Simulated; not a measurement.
Cell and atoms:

```cif
data_structure
_symmetry_space_group_name_H-M 'P 1'
_symmetry_Int_Tables_number 1
_cell_length_a 7.2498
_cell_length_b 7.2498
_cell_length_c 7.2498
_cell_angle_alpha 90.000
_cell_angle_beta 90.000
_cell_angle_gamma 90.000
_cell_volume 381.05
loop_
_atom_site_label
_atom_site_type_symbol
_atom_site_fract_x
_atom_site_fract_y
_atom_site_fract_z
_atom_site_occupancy
Sr1 Sr 0.00000 0.00000 0.00000 1
Cl1 Cl 0.25000 0.75000 0.75000 1
Cl2 Cl 0.25000 0.25000 0.75000 1
Sr2 Sr 0.00000 0.50000 0.50000 1
Cl3 Cl 0.25000 0.25000 0.25000 1
Cl4 Cl 0.25000 0.75000 0.25000 1
Sr3 Sr 0.50000 0.00000 0.50000 1
Cl5 Cl 0.75000 0.75000 0.25000 1
Cl6 Cl 0.75000 0.25000 0.25000 1
Sr4 Sr 0.50000 0.50000 0.00000 1
Cl7 Cl 0.75000 0.25000 0.75000 1
Cl8 Cl 0.75000 0.75000 0.75000 1
```

Question: What crystal do these data define?

Answer: Its composition is SrCl$_{2}$. Space group: Fm-3m (No. 225). Lattice: face-centred cubic. Prototype: fluorite (CaF₂ type). With Z = 4, the cell contains 4 Sr, 8 Cl. Each Sr has eight Cl in a cubic arrangement at 3.14 Å. The Cl atoms are each bonded to four Sr in a tetrahedral arrangement at 3.14 Å. The bonds build a three-dimensional framework.

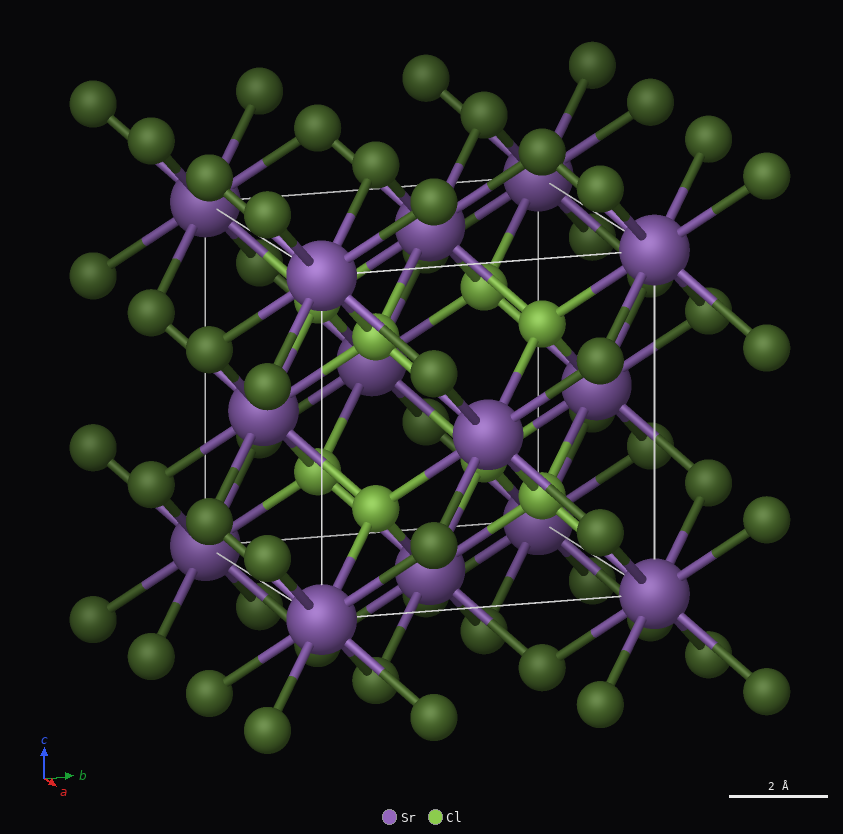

Ball-and-stick drawing of the structure, looking slightly off an axis. Thin lines show the conventional unit cell, with boundary atoms drawn in all their periodic places. The bonded neighbours beyond the faces are included, in fainter colours.

The model was built from a structure as deposited in the Crystallography Open Database. The cell was then strained or its atoms displaced on purpose. A calculation with the program used it as input.

At this level of theory the cell isn't at rest (stretched, at -5 GPa), so its distances can differ from those at equilibrium, the more so the softer the solid.

The LDA single point behind this (3 atoms in its input) needed 1.8 s of wall time on one thread (processor not recorded). Launch command: `dft run input.yaml --threads 1 --pin off --max-ram 1228MiB --backend cpu --events-out ev --progress --plain --runs-dir out`. The program was a development build.
